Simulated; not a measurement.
System: AlGaN₂, space group P3m1 (No. 156).

Structure:
```xyz
4
Lattice="3.1218 0.0000 0.0000 -1.5609 2.7035 0.0000 0.0000 0.0000 5.0536" Properties=species:S:1:pos:R:3 pbc="T T T"
Al    0.0000    0.0000    5.0520
Ga    1.5609    0.9012    2.5124
N     1.5609    0.9012    0.5682
N     0.0000    0.0000    3.1693
```

Calculation: infrared-active and silent optical phonons at the zone centre of an insulator with atoms at rest in the given cell, intensity summed over the level, zero macroscopic field, imaginary frequencies are negative; PAW. Level: PBEsol, no spin polarisation.

wave cutoff 420 eV; k mesh 12×12×6; occupations fixed; pressure 5 GPa.

Describe the result: the infrared spectrum of the zone-centre phonons.

The strongest infrared line is at 661.1 cm⁻¹, followed by 608.1 (94 % of it), 583.8 (86 % of it) and 425.8 (7 % of it).

```json
{"frequency (cm⁻¹)": "179.8", "degeneracy": "2", "infrared ((D/Å)²/amu)": "0.029"}
{"frequency (cm⁻¹)": "425.8", "degeneracy": "1", "infrared ((D/Å)²/amu)": "2.25"}
{"frequency (cm⁻¹)": "583.8", "degeneracy": "2", "infrared ((D/Å)²/amu)": "27"}
{"frequency (cm⁻¹)": "608.1", "degeneracy": "1", "infrared ((D/Å)²/amu)": "29.5"}
{"frequency (cm⁻¹)": "661.1", "degeneracy": "2", "infrared ((D/Å)²/amu)": "31.4"}
{"frequency (cm⁻¹)": "719.8", "degeneracy": "1", "infrared ((D/Å)²/amu)": "1.34"}
```

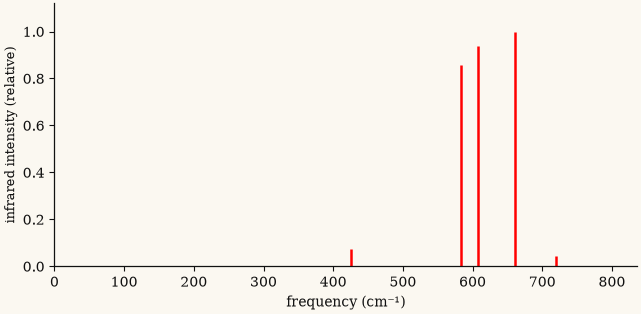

The spectrum is scaled to its strongest line. These are zero-field (TO) frequencies; inactive modes don't show.

Timing: the PBEsol phonon run behind this took 2.7 min on one thread of Intel Xeon 6975P-C (Granite Rapids), with a peak memory of 1.5 GiB. Command: `dft run input.yaml --threads 1 --pin off --max-ram 3072MiB --backend cpu --events-out ev --progress --plain --runs-dir out`. The host was shared with other jobs. The program was a development build.
